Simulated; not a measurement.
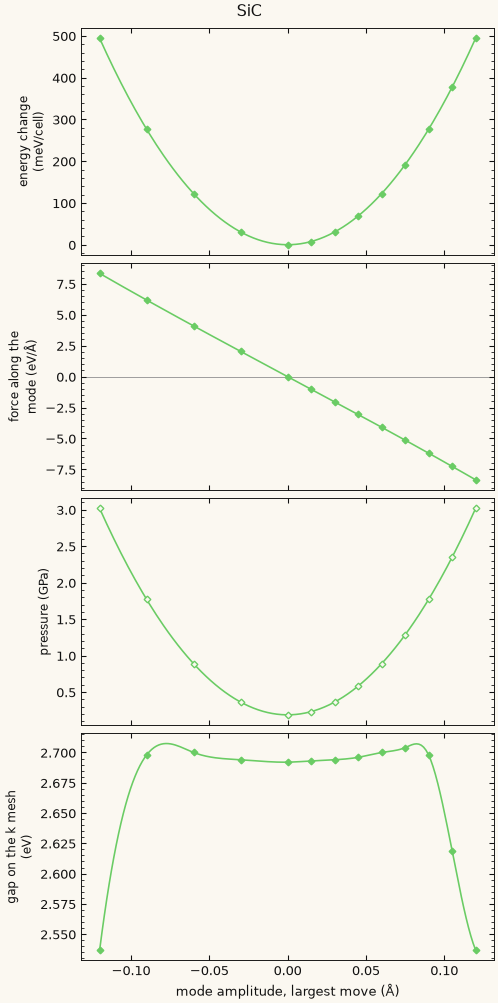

Caption: Energy change, force along the mode, pressure and gap on the k mesh against mode amplitude for SiC, space group P6_3mc (No. 186).

The points at mode amplitude −0.09, −0.03, 0.06 and 0.12 follow from computed ones by symmetry.

The energy rises on both sides of the starting structure, which is therefore the lowest of these points. The energy change is 493.9 meV/cell at mode amplitude −0.120 Å and 493.9 meV/cell at 0.120 Å; the lowest computed point is at mode amplitude 0.000 Å (0.0 meV/cell), in a single well. The force along the mode falls from 8.3 eV/Å at mode amplitude −0.120 Å to −8.3 eV/Å at 0.120 Å, and changes sign near 0.000 Å. The pressure goes from 3.017 GPa at mode amplitude −0.120 Å to 3.017 GPa at 0.120 Å, not monotonically, with a low of 0.188 GPa at 0.000 Å. The gap on the k mesh stays open and runs from 2.537 eV at mode amplitude −0.120 Å to 2.537 eV at 0.120 Å, with its largest value, 2.704 eV, at 0.075 Å.

Calculation: a normal mode of the cell frozen into a crystal at growing amplitude, by plane-wave density functional theory with PAW datasets, free energies less that of the undisturbed cell, pressure positive in compression; scalar-relativistic. Level: r2SCAN, no spin polarisation.

wave cutoff 500 eV; k mesh 12×12×6; occupations Gaussian; smearing width 0.05 eV; k shift (0, 0, 0) (mesh steps); start as given.

Structure:
```yaml
crystal:
  lattice:
    - [3.07600, 0.00000, 0.00000]
    - [-1.53800, 2.66389, 0.00000]
    - [0.00000, 0.00000, 5.04800]
  atoms:
    - { symbol: Si, position: [0.33333, 0.66667, 0.00000] }
    - { symbol: Si, position: [0.66667, 0.33333, 0.50000] }
    - { symbol: C, position: [0.33333, 0.66667, 0.38500] }
    - { symbol: C, position: [0.66667, 0.33333, 0.88500] }
```

Displacement pattern for amplitude 1 (x, y, z for each atom, in the order of the cell):
```
atom     x     y      z
 Si1  0.00  0.00   1.00
 Si2  0.00  0.00  -1.00
  C3  0.00  0.00  -0.23
  C4  0.00  0.00   0.23
```

Limits of the calculation: reference crystal is not relaxed.

Time and hardware: 9 of the runs behind this (r2SCAN single point; inputs of 4 atoms) needed 1.9 to 6.7 s of wall time each (median 2.1 s), on 1 to 2 threads of AMD EPYC 9R45 (Zen 5) or Intel Xeon Platinum 8488C (Sapphire Rapids). Launch command of the longest: `dft run input.yaml --threads 1 --pin off --max-ram 2560MiB --backend cpu --events-out ev --progress --plain --runs-dir out`. The hosts were shared, and the program was a development build.
